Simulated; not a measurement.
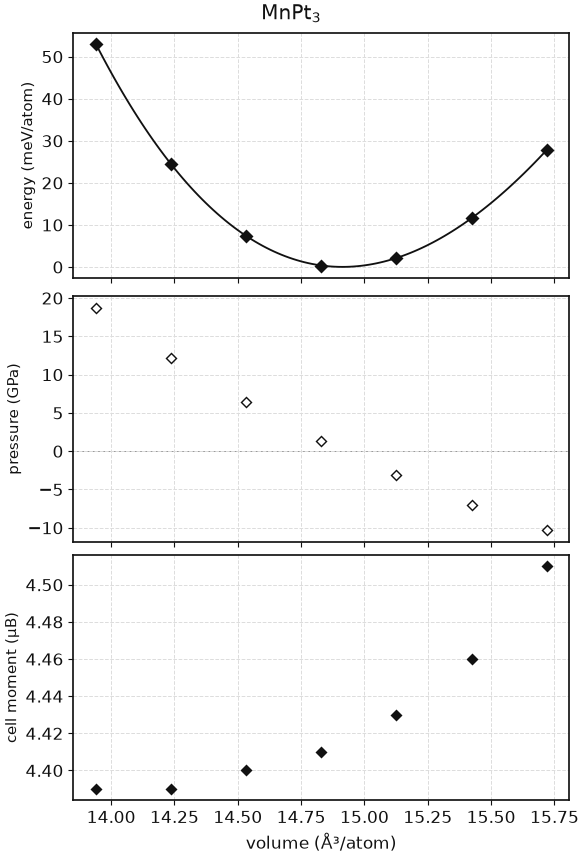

The plot gives the computed energy, pressure and cell moment against volume for MnPt₃, space group Pm-3m (No. 221).

Cell as given: a = 3.900 Å, b = 3.900 Å, c = 3.900 Å, α = 90.00°, β = 90.00°, γ = 90.00°; 4 atoms.

How it was computed, with an electronic-structure code: all-electron LAPW DFT, collinear spins; energies at scaled volumes of the given cell, shape and fractions fixed, counted from the fit's minimum, third-order Birch-Murnaghan fit. Level: r2SCAN, collinear spin.

```
         setting                                   value
          k mesh                                   7×7×7
     occupations                             Fermi–Dirac
  smearing width                                 0.05 eV
      potentials  all electron LAPW, scalar relativistic
program settings               basis error eV/atom 0.002
```

> Give the fitted equation-of-state parameters.

A third-order Birch–Murnaghan fit gives V0 = 14.91 Å³/atom, B0 = 230 GPa and B′ = 5.7.

> Read off the course of the pressure.

It falls from 18.75 GPa at volume 13.94 Å³/atom to −10.35 GPa at 15.72 Å³/atom, and changes sign near 14.92 Å³/atom.

> Read off the course of the cell moment.

It rises from 4.39 μB at volume 13.94 Å³/atom to 4.51 μB at 15.72 Å³/atom.

Note: spin-orbit coupling left out, heavy elements.

Cost: a run of the r2SCAN equation of state behind this (4 atoms in its input) took 7.3 min of wall time on 4 threads of AMD EPYC 7R43 (Zen 3). The host was shared, and the program was a development build.
